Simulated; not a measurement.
Take the following structure.

```cif
data_structure
_symmetry_space_group_name_H-M 'P 1'
_symmetry_Int_Tables_number 1
_cell_length_a 3.3036
_cell_length_b 3.3036
_cell_length_c 19.8759
_cell_angle_alpha 90.000
_cell_angle_beta 90.000
_cell_angle_gamma 120.000
_cell_volume 187.86
loop_
_atom_site_label
_atom_site_type_symbol
_atom_site_fract_x
_atom_site_fract_y
_atom_site_fract_z
_atom_site_occupancy
Mo1 Mo 0.66667 0.33333 0.00016 1
Se1 Se 0.00000 0.00000 0.24945 1
Se2 Se 0.33333 0.66667 0.08415 1
Mo2 Mo 0.33333 0.66667 0.33350 1
Se3 Se 0.66667 0.33333 0.58278 1
Se4 Se 0.00000 0.00000 0.41749 1
Mo3 Mo 0.00000 0.00000 0.66683 1
Se5 Se 0.33333 0.66667 0.91612 1
Se6 Se 0.66667 0.33333 0.75082 1
```

Give a crystallographic description of this input.

This is MoSe$_{2}$. The structure has R3m (No. 160) symmetry and a rhombohedral (trigonal R) lattice. The cell has 9 atoms, namely 3 Mo, 6 Se. Mo bonds to six Se in a trigonal prismatic arrangement at 2.53 Å. About every Se there are three Mo in a trigonal pyramidal arrangement at 2.53 Å. Some metal-metal contacts may not be counted. The contacts within bonding distance build MoSe2 layers parallel to (001).

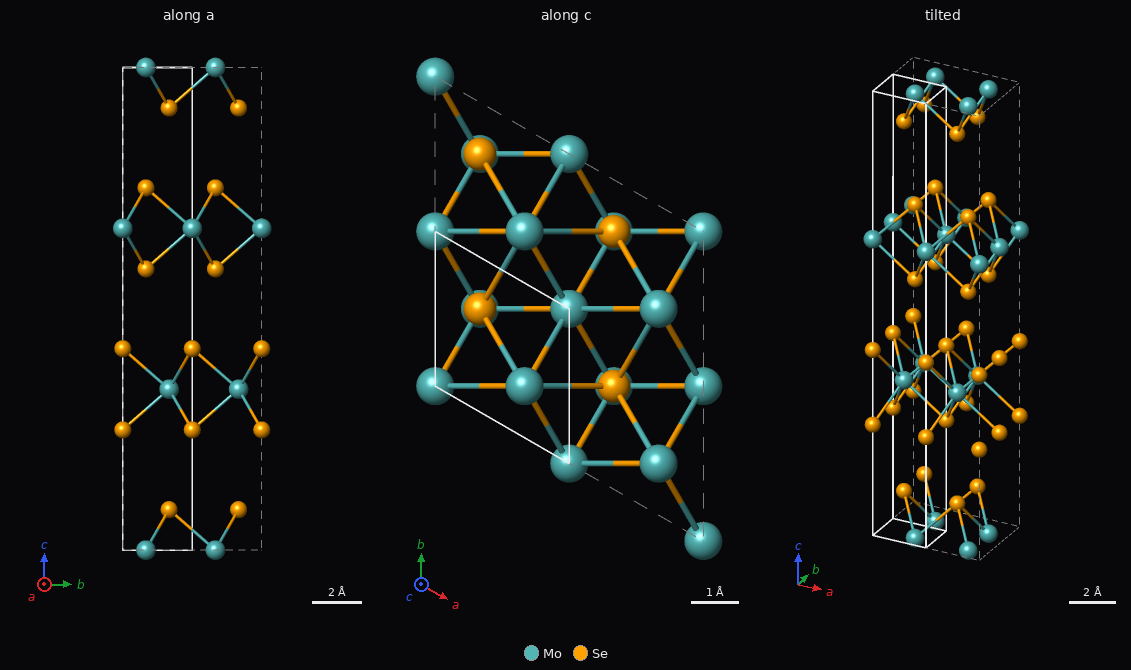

Crystal structure, ball-and-stick style, seen along the a axis, along the c axis and slightly off an axis. Solid lines give the conventional unit cell, repeated here 2×2×1 times.

The cell started as a structure based on an entry of the Crystallography Open Database. It was relaxed at fixed volume with DFT PBE+D3(BJ), scalar-relativistic, plane waves, PAW.

Timing: the PBE+D3(BJ) fixed-volume relaxation behind this (3 atoms in its input) took 71 s of wall time on one thread of Arm Neoverse V2. Launch command: `dft run input.yaml --threads 1 --pin off --max-ram 2560MiB --backend cpu --events-out ev --progress --plain --runs-dir out`. The host was shared, and the program was a development build.
